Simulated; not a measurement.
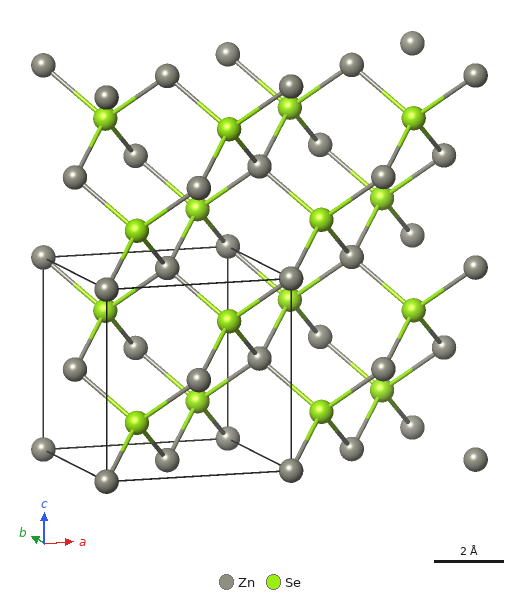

The starting point is a crystal of ZnSe (set up in F-43m) in its unrelaxed database cell. A ball-and-stick model of the conventional cell (4 times the calculation's cell), repeated 2 × 1 × 2 with one cell outlined, seen slightly off an axis. Lengths and directions refer to the drawn axes.

These are results of DFT PBEsol, scalar-relativistic, plane waves, PAW, not measurements. (plane-wave cutoff 420 eV; k-point mesh 8 × 8 × 8; occupations gaussian; smearing width 0.02 eV; no spin polarisation)

Now this is done to it. All lengths are scaled by −2.1 % (volume −6.1 %), the atoms keeping their fractional coordinates. No relaxation follows.

What is the effect?

Energy change: +8.0 meV per atom. The pressure goes from −1.1 to 3.2 GPa. All forces vanish by symmetry. The gap on the k-mesh goes from 1.17 to 1.42 eV. Near-neighbour distances before and after: Se–Zn 2.454 → 2.403 Å. The space group stays F-43m (No. 216).

Drawn alike, the variant:

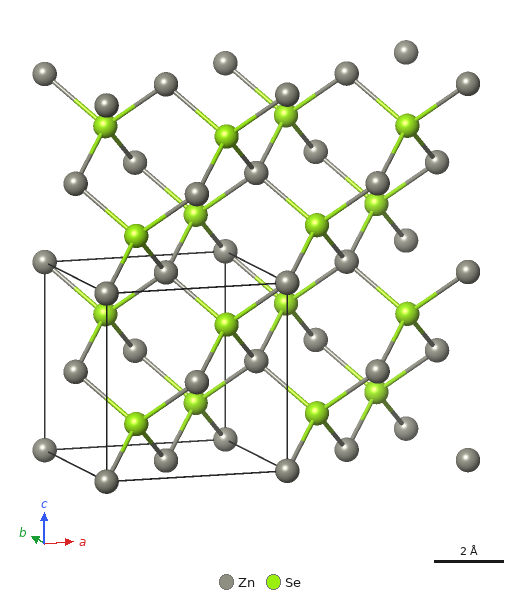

Cost: of two timed runs behind this (PBEsol single point; inputs of 2 atoms), the shorter took 2.7 s of wall time and the longer 3.6 s, on one thread (processor not recorded). Launch command: `dft run input.yaml --threads 1 --pin off --max-ram 1331MiB --backend cpu --events-out ev --progress --plain --runs-dir out`. The program was a development build.
